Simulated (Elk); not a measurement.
**Energy of TlI along an even scaling of the cell**

System: TlI (Pm-3m, 2 atoms in the cell).
Method: Kohn-Sham DFT of a periodic cell, LDA, APW+lo converged, no spin polarisation (Elk 11.2.3 (patched build)).

The 7 runs differ only in the geometry, by an even scaling of the cell at fixed fractional positions. The structure derives from an entry of the Crystallography Open Database.

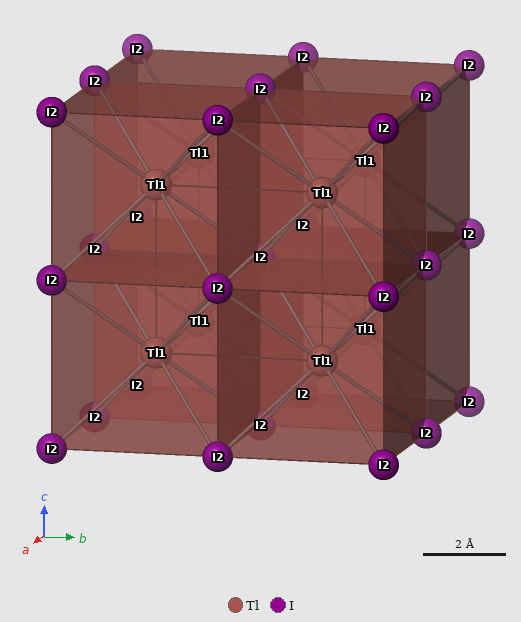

Figure 1. The structure of run 4 (polyhedral view of the cell of the calculation, seen slightly off an axis; polyhedra are completed across the faces of the cell; atoms are numbered from 1 in the order of the input). An atom can appear more than once, as a periodic image.

### Input of run 4
```
tasks
  0

xctype
  3

rgkmax
  10.0

gmaxvr
  20.0

lmaxapw
  10

lmaxo
  8

nrmtscf
  1.5

nxlo
  2

lorbcnd
  .true.

nempty
  8

epspot
  1e-06

epsengy
  1e-05

maxscl
  120

stype
  3

swidth
  0.001837466

tforce
  .true.

sppath
  './'

avec
  7.93307027118 0.00000000000 0.00000000000
  0.00000000000 7.93307027118 0.00000000000
  0.00000000000 0.00000000000 7.93307027118

atoms
  2
  'Tl.in'
  1
  0.0000000000 0.0000000000 0.0000000000   0.000 0.000 0.000
  'I.in'
  1
  0.5000000000 0.5000000000 0.5000000000   0.000 0.000 0.000

ngridk
  6 6 6
```

Command:
```bash
OMP_NUM_THREADS=2 elk
```

Run 2 has the same physical settings and fractional positions; its lattice vectors (Å) are:
```
   4.141263    0.000000    0.000000
   0.000000    4.141263    0.000000
   0.000000    0.000000    4.141263
```

### Results, with one run withheld

| run | volume per atom (Å³) | free energy per atom, from the lowest run given (meV) | gap on the mesh (eV) |
| --- | --- | --- | --- |
| 1 | 34.772 | 0.00 | 1.25 |
| 2 | 35.511 | ? | ? |
| 3 | 36.251 | 12.56 | 1.40 |
| 4 | 36.991 | 21.61 | 1.47 |
| 5 | 37.731 | 32.15 | 1.53 |
| 6 | 38.471 | 44.00 | 1.60 |
| 7 | 39.211 | 57.06 | 1.65 |

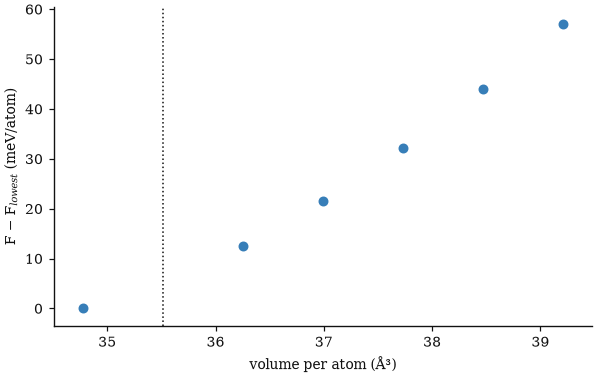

Figure 2. Free energy per atom of the runs given; the dotted line marks run 2.

Estimate the energy of run 2 from the others.

A cubic polynomial in V^(−2/3) (the Birch–Murnaghan form), fitted to the 6 runs given, misses them by at most 0.02 meV per atom. With x = V^(−2/3) − 0.08975 Å⁻², it reads F = 24.317 − 8588.3 x + 6.3663e+05 x² + 3.5674e+06 x³ (meV per atom). At run 2 it gives 5.29 meV per atom, and the run itself gives 5.27. The fit has no minimum inside this range. The gap on the mesh goes, without turning, from 1.25 eV in run 1 to 1.65 eV in run 7; run 2 has 1.33 eV. These are gaps of this functional on this mesh, which can miss the band edges; they aren't the measured gap.

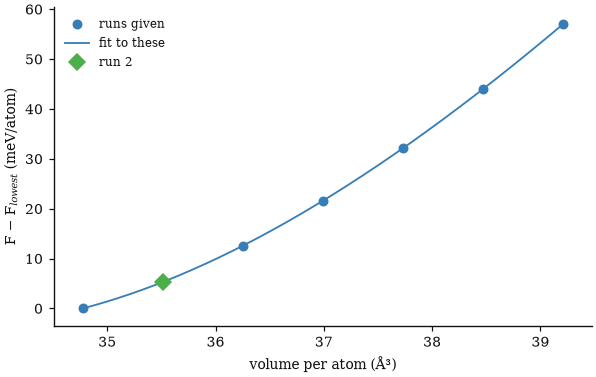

Figure 3. The fit and the withheld run.

### End of the output (run 2)
```
[...]

Charges :
 core                        :    98.00000000
 valence                     :    36.00000000
 interstitial                :    3.658602531
 muffin-tins (core leakage)
  species : 1 (Tl)
   atom 1                    :    79.42001734     (  0.3513726825E-04)
  species : 2 (I)
   atom 1                    :    50.92138012     (  0.2029119123E-03)
 total in muffin-tins        :    130.3413975
 total calculated charge     :    133.9997843
 total charge                :    134.0000000
 error                       :   0.2156534987E-03

┌──────────────────────────────┐
│ Self-consistent loop stopped │
└──────────────────────────────┘

Warning : core states of species 2 leak from the muffin-tin :   0.2029119123E-03

Wrote STATE.OUT

Forces :
 species :    1 (Tl)
  atom :    1
   Hellmann-Feynman          :     0.00000000    0.00000000    0.00000000
   IBS                       :    -0.00000000   -0.00000000    0.00000000
   total force               :    -0.00000000    0.00000000    0.00000000
   total magnitude           :     0.00000000
 species :    2 (I)
  atom :    1
   Hellmann-Feynman          :     0.00000000    0.00000000    0.00000000
   IBS                       :     0.00000000    0.00000000    0.00000000
   total force               :     0.00000000    0.00000000    0.00000000
   total magnitude           :     0.00000000
```

Warnings of the run: core states of species 2 leak from the muffin-tin. Spin–orbit coupling is left out, which matters for Tl.

Timing: 7 timed runs behind this (LDA equation of state; inputs of 2 atoms) took 37 to 44 s of wall time each (median 39 s), on 2 threads of Arm Neoverse V1. The hosts were shared, so the times are rough.
